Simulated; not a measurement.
The input:

```
crystal:
  lattice:
    - [4.2470337098, 0.0, 0.0]
    - [0.0, 4.2470337098, 0.0]
    - [0.0, 0.0, 9.789156791]
  atoms:
    - { symbol: Gd, position: [0.0, 0.5, 0.7460380711], spin: 7.83 }
    - { symbol: Gd, position: [0.5, 0.0, 0.2539619289], spin: 7.83 }
    - { symbol: Si, position: [0.0, 0.0, 0.5] }
    - { symbol: Si, position: [0.5, 0.5, 0.5] }
    - { symbol: Si, position: [0.0, 0.5, 0.1313855393] }
    - { symbol: Si, position: [0.5, 0.0, 0.8686144607] }
    - { symbol: Pt, position: [0.0, 0.0, 0.0] }
    - { symbol: Pt, position: [0.5, 0.5, 0.0] }
    - { symbol: Pt, position: [0.0, 0.5, 0.3777183138] }
    - { symbol: Pt, position: [0.5, 0.0, 0.6222816862] }
basis:
  ecutwfc: 420
  ecutrho_ratio: 4
kpoints:
  mp_grid: { grid: [4, 4, 2] }
hamiltonian:
  xc: pbe
  hubbard: { sites: [{ species: Gd, l: f, u_eff: 6.0 }] }
scf:
  occupations: { method: gaussian, width: 0.05 }
output:
  forces: true
  stress: true
  eigenvalues: true
  populations: true
  hubbard: { sites: [{ species: Gd, l: f }] }
magnetization:
  spin_polarized: true
```

Launched with:
```bash
dft run input.yaml --threads 4 --pin off --max-ram 8192MiB --backend cpu --events-out ev --progress --plain --runs-dir out
```

How will the Gd f shell be filled?

Counting eigenvalues over 0.6 as filled, Gd has 7 filled f states (f⁷), 7 up and 0 down; the eigenvalues sum to 7.0.

The atoms aren't at rest in this cell (largest force 0.5 eV/Å), so the relaxed material can differ. The k mesh is coarse for this system. Spin-orbit coupling is left out, which matters for Pt and Gd. Open shells can settle in several states, and this one need not be the lowest.

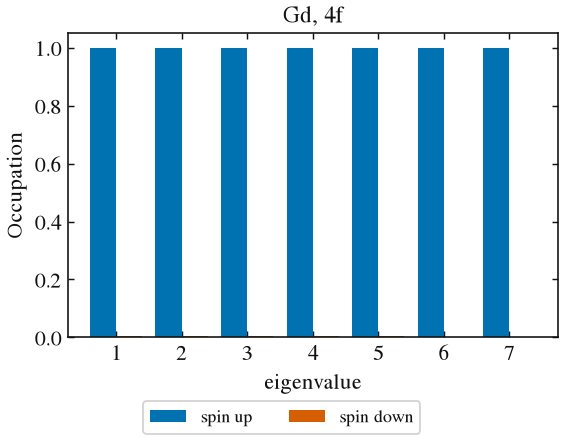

Eigenvalues of the local occupation matrix of the f shell (Löwdin-orthogonalised atomic projectors).

Time and hardware: the PBE+U single point behind this (10 atoms in its input) took 11 s on 4 threads of AMD EPYC 7R43 (Zen 3), with a peak memory of 0.98 GiB. The host was shared, so the time is rough. The program was a development build.
